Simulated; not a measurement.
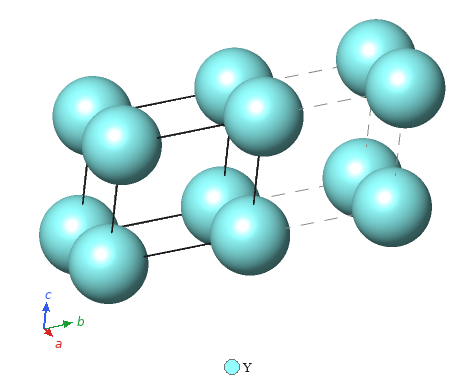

An orthographic spheres-only view of the structure, slightly off an axis. Solid lines give the simulation cell, repeated here 1×2×1 times.

The program read this input:
```yaml
crystal:
  lattice:
    - [0.0, 2.485, 2.6838]
    - [2.485, 0.0, 2.6838]
    - [2.485, 2.485, 0.0]
  atoms:
    - { symbol: "Y", position: [0.0, 0.0, 0.0] }
basis:
  ecutwfc: 420
kpoints:
  mp_grid: { grid: [16, 16, 16] }
hamiltonian:
  xc: pbesol
scf:
  occupations: { method: gaussian, width: 0.15 }
output:
  forces: true
  stress: true
  eigenvalues: true
```

Theory: DFT PBEsol, scalar-relativistic, plane waves, PAW. Numerical settings: plane waves to 420 eV, a 16×16×16 k-point grid, Gaussian smearing of 0.15 eV, no spin polarisation.

What is the band gap, if any?

Answer. A metal: bands cross the Fermi level.

What is the computed pressure?

Answer. The computed pressure is -2.7 GPa (stretched: it would shrink). The stress isn't hydrostatic: its largest component is 4.3 GPa in size.

The structure comes from a structure as deposited in the Crystallography Open Database. The cell was then strained or its atoms displaced on purpose. A calculation with the program used it as input.

Time and hardware: the PBEsol single point behind this took 1.7 s on one thread (processor not recorded). The program was a development build.
